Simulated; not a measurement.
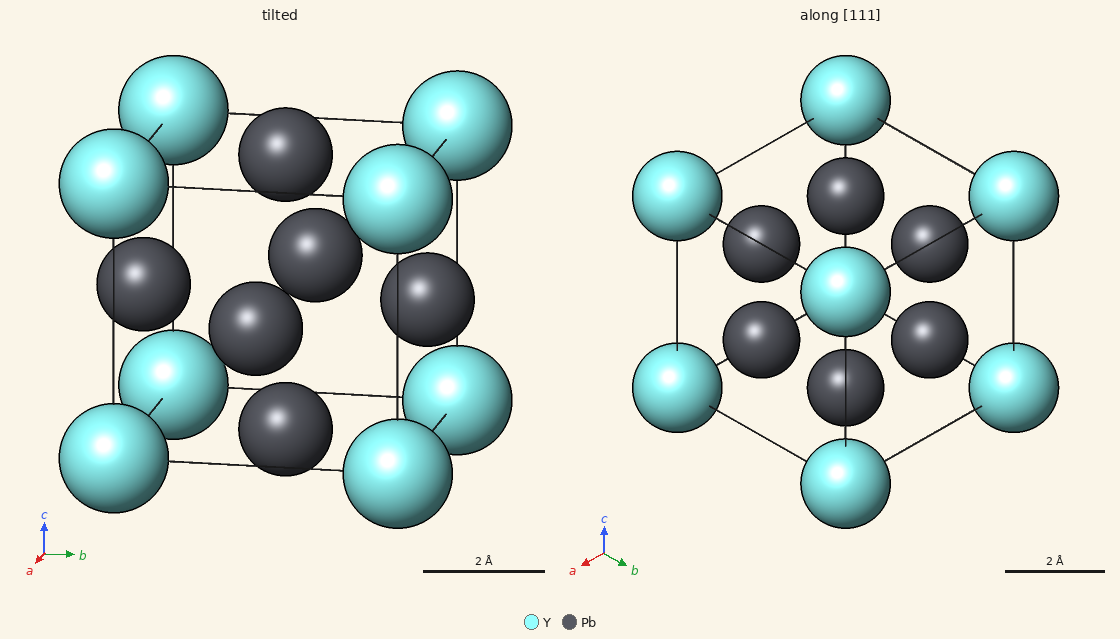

Spheres-only representation of a periodic structure, projected slightly off an axis and along [111]. The wireframe shows the unit cell.

What is this?

The structure is one of YPb$_{3}$. Strictly the space group is P4/mmm (No. 123, within 0.01 Å). It is a distorted form of a primitive cubic structure, space group Pm-3m (No. 221) within 0.25 Å: Cu₃Au (L1₂) type. Cell content 1 Y, 3 Pb; Z = 1. The coordination shell of Y holds twelve Pb in a cuboctahedral arrangement at about 3.4 Å. Pb is linked to eight Pb and four Y in a cuboctahedral arrangement (about 3.4 Å to Pb, 3.4 Å to Y).

The structure comes from a structure as deposited in the Crystallography Open Database. The cell was then strained or its atoms displaced on purpose. A calculation with the program used it as input.

Timing: the run behind this (4 atoms in its input) took 36 s of wall time on one thread of Arm Neoverse V1, with a peak memory of 0.78 GiB. The host was shared, and the program was a development build.
